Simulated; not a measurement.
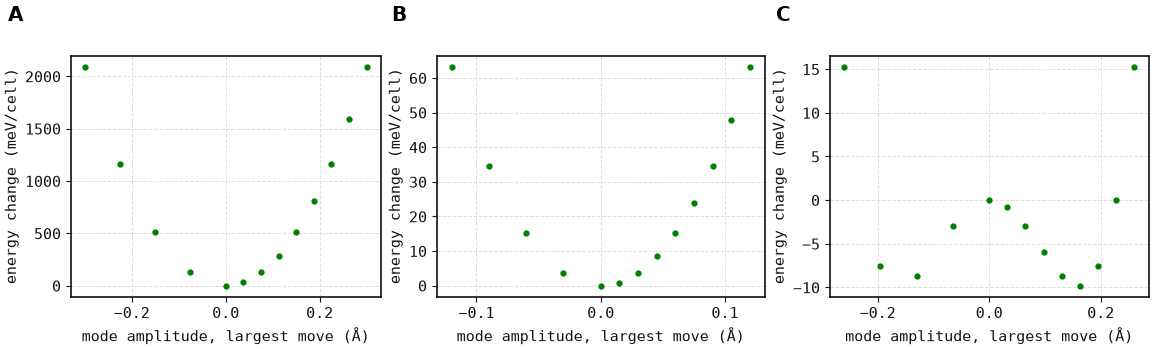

Each panel shows the energy change against mode amplitude for one of these solids: SiO₂, P6_222 (No. 180), 13.8 Å³/atom; WC, Fm-3m (No. 225), 10.3 Å³/atom; Zr₃Si₂, P4/mbm (No. 127), 18.2 Å³/atom.

Method: a normal mode of the cell frozen into a crystal at growing amplitude, by plane-wave density functional theory with PAW datasets, free energies less that of the undisturbed cell, pressure positive in compression; scalar-relativistic. Level: PBEsol, no spin polarisation.

Match the panels to the solids.

Answer. A is Zr₃Si₂ (energy change from 0.0 meV/cell to 2093.4 meV/cell); B is WC (energy change from 0.0 meV/cell to 63.3 meV/cell); C is SiO₂ (energy change from −9.8 meV/cell to 15.3 meV/cell).

Cost: 27 of the runs behind this (PBEsol single point; inputs of 2 to 10 atoms) took 4 to 78 s of wall time each (median 28 s), on 1 to 2 threads of various Arm Neoverse processors. The hosts were shared with other jobs. The program was a development build.
